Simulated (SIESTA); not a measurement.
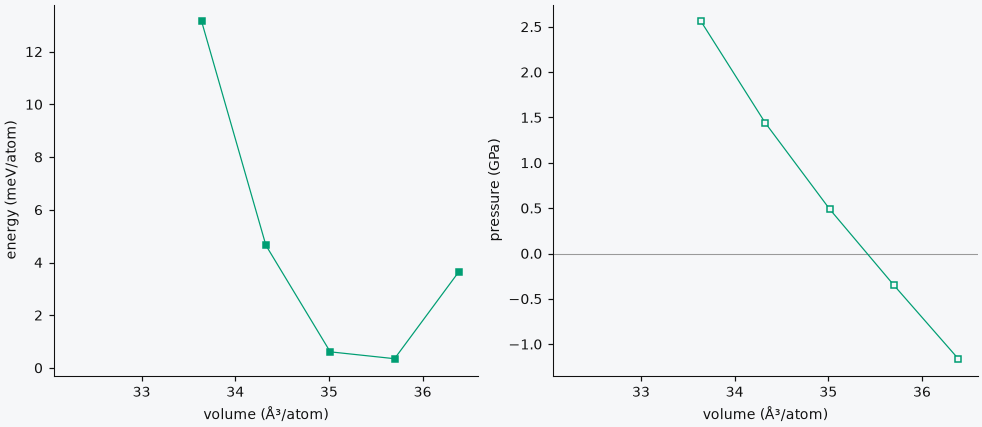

The picture above shows the energy and pressure against volume for Bi, space group P2_1/m (No. 11).

Cell as given: a = 4.658 Å, b = 4.526 Å, c = 6.521 Å, α = 90.00°, β = 93.04°, γ = 90.00°; 4 atoms.

Method: DFT in numerical atomic orbitals with pseudopotentials, no spin polarisation; energies at scaled volumes of the given cell, shape and fractions fixed, counted from the fit's minimum, third-order Birch-Murnaghan fit (SIESTA 5.4.2). Level: PBE.

```tsv
setting	value
k mesh	6×6×4
occupations	Fermi–Dirac
smearing width	0.05 eV
potentials	PseudoDojo 0.4 standard, converted to PSML, two zetas on semicore shells
program settings	basis DZP, mesh cutoff 500 Ry
```

The points at volume 32.27 Å³/atom and 32.95 Å³/atom are left out of the plot. What values does the calculation give there?

| volume (Å³/atom) | energy (meV/atom) | pressure (GPa) |
| --- | --- | --- |
| 32.27 | 45.46 | 5.14 |
| 32.95 | 26.58 | 3.74 |

Limits of the calculation: mulliken charges mean little with such far-reaching orbitals; spin-orbit coupling left out, heavy elements; the atomic fractions, and in a volume scan the shape, are frozen while scaling, which makes layered, chain and framework solids too stiff.

Cost: the PBE equation of state behind this (4 atoms in its input) needed 6.5 min of wall time on one thread of Arm Neoverse V1. The host was shared, so the time is rough.
